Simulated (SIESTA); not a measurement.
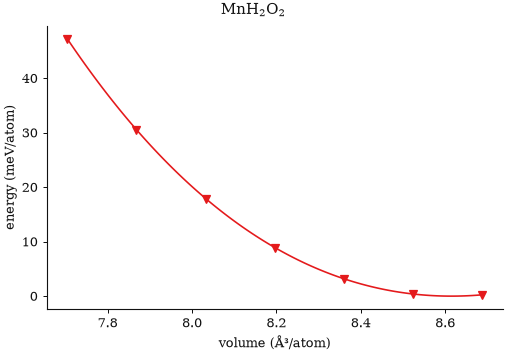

The picture above shows the energy against volume for MnH₂O₂, space group P-3m1 (No. 164).

Structure:
```
CELL_PARAMETERS angstrom
3.25000 0.00000 0.00000
-1.62500 2.81458 0.00000
0.00000 0.00000 4.48000
ATOMIC_POSITIONS crystal
Mn 0.00000 0.00000 0.00000
O 0.66667 0.33333 0.77400
O 0.33333 0.66667 0.22600
H 0.66667 0.33333 0.55400
H 0.33333 0.66667 0.44600
```

Calculation (SIESTA 5.4.2): DFT in numerical atomic orbitals with pseudopotentials, collinear spins; energies at scaled volumes of the given cell, shape and fractions fixed, counted from the fit's minimum, third-order Birch-Murnaghan fit. Level: PBEsol, collinear spin.

- k mesh: 7×7×4
- occupations: Fermi–Dirac
- smearing width: 0.05 eV
- potentials: PseudoDojo 0.4 standard, converted to PSML, two zetas on semicore shells
- program settings: basis DZP, mesh cutoff 800 Ry

This calculation gives: equilibrium volume 8.62 Å³/atom and bulk modulus 128 GPa.

Now the level changes from PBEsol to LDA. Predict the effect.

The equilibrium volume falls from 8.62 to 8.35 Å³/atom (−3.1 %) and the bulk modulus rises from 128 to 142 GPa (+11 %).

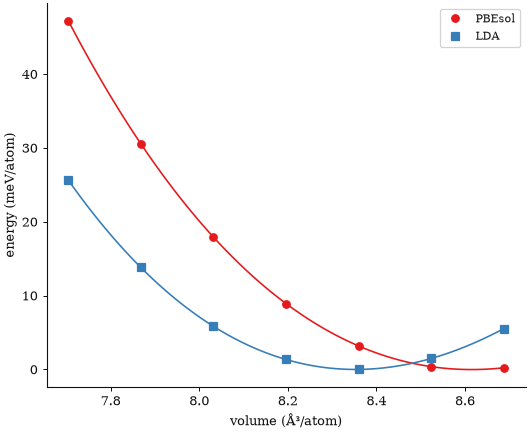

The two results together.

For both, limits of the calculation: mulliken charges of long orbitals; short basis over semicore shells; the atomic fractions, and in a volume scan the shape, are frozen while scaling, which makes layered, chain and framework solids too stiff.

V0 and the bulk modulus come from third-order Birch–Murnaghan fits.

Wall time of the runs with 5 atoms in the input: LDA single point (7 runs), 70 to 75 s each; PBEsol single point (7 runs), 70 to 79 s each; LDA equation of state, 8.4 min; PBEsol equation of state, 8.6 min. They ran on one thread of Arm Neoverse V2. Each time covers all that its run computed. The hosts were shared with other jobs.
